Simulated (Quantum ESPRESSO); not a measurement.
## Relaxation of cell and atoms of Sn

Sn (P-1, 1 atom in the cell), computed with Kohn-Sham DFT of a periodic cell, RPBE, PseudoDojo 0.5 SR PBE stringent, no spin polarisation (Quantum ESPRESSO 7.5).

The structure derives from a Materials Project entry.

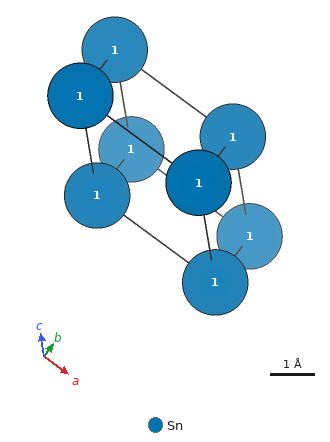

The structure (spheres-only view of the cell of the calculation, seen slightly off an axis; atoms are numbered from 1 in the order of the input).

### The input
```python
import numpy as np
from ase.calculators.espresso import Espresso, EspressoProfile
from ase.io import read

atoms = read('POSCAR')

input_data = {
    'control': {'calculation': 'scf', 'prefix': 'pwscf', 'outdir': './tmp', 'tprnfor': True, 'tstress': True, 'disk_io': 'low'},
    'system': {'ecutwfc': 102.0, 'nbnd': 18, 'input_dft': 'rpbe', 'occupations': 'smearing', 'smearing': 'mp', 'degauss': 0.00999582},
    'electrons': {'conv_thr': 2e-10, 'electron_maxstep': 120, 'mixing_beta': 0.5},
}
pseudopotentials = {'Sn': 'Sn.upf'}
profile = EspressoProfile(command='pw.x', pseudo_dir='pseudo')
atoms.calc = Espresso(profile=profile, input_data=input_data, pseudopotentials=pseudopotentials, kpts=(4, 4, 4), koffset=(0, 0, 0))

from ase.optimize import LBFGS
from ase.filters import FrechetCellFilter
done = LBFGS(FrechetCellFilter(atoms), trajectory='opt.traj').run(fmax=0.02, steps=30)
print('converged', done)
print('cell (A)', np.round(atoms.cell.cellpar(), 5))
print(f'energy {atoms.get_potential_energy():.8f} eV')
print('forces (eV/A)')
print(np.round(atoms.get_forces(), 6))
print('stress (eV/A^3, Voigt)')
print(np.round(atoms.get_stress(), 8))
print(f'Fermi level {atoms.calc.get_fermi_level():.4f} eV')
```

### File POSCAR
```
Sn
1.0
   -1.6940800000      1.7547180000      2.3515050000
    1.7198690000     -1.7394900000      2.3589840000
    1.7301310000      1.7745460000     -2.3399430000
Sn
1
Direct
    0.0000000000      0.0000000000      0.0000000000
```

Run as:
```bash
OMP_NUM_THREADS=1 python run.py
```

### The program's output
```
Step          Energy          fmax
LBFGS:    0    -6030.233222        0.418037
LBFGS:    1    -6030.236503        0.371134
LBFGS:    2    -6030.230260        0.640532
LBFGS:    3    -6030.239237        0.603003
LBFGS:    4    -6030.247008        0.505416
LBFGS:    5    -6029.994221        2.859840
LBFGS:    6    -6030.258366        0.119319
LBFGS:    7    -6030.258768        0.036965
LBFGS:    8    -6030.258810        0.020504
LBFGS:    9    -6030.258823        0.020179
LBFGS:   10    -6030.258832        0.017243
converged True
cell (A) [  3.29233   3.61664   3.29357 119.07307 118.69094  89.27825]
energy -6030.25883157 eV
forces (eV/A)
[[0. 0. 0.]]
stress (eV/A^3, Voigt)
[ 5.0407e-04 -2.3046e-04  1.1477e-04 -3.8560e-05 -2.9748e-04  1.0283e-04]
Fermi level 12.4896 eV
```

### Key numbers

```tsv
quantity	value
outcome	converged
space group (tolerance 0.01 Å)	P-1 (2) → C2/m (12)
electrons treated	22
free energy	−6030.2594 eV
Fermi energy	12.490 eV
gap on the k-point mesh	none (metallic)
pressure	−0.02 GPa
final volume	28.79 Å³
largest force (length of the vector) at the end	under 0.001 eV/Å
final cell	a = 3.292 Å, b = 3.617 Å, c = 3.294 Å, α = 119.07°, β = 118.69°, γ = 89.28°
hardware	1 thread of Arm Neoverse V2, 24 GiB of memory available, shared host
wall time	5.1 min
peak memory	0.09 GiB
```

### Remarks

Also noted for this run: potentials made for another functional. Points of doubt noted for this run: coarse mesh; potentials made for another functional. The k-point mesh may be coarse for a cell of this size, so the results may not be converged.
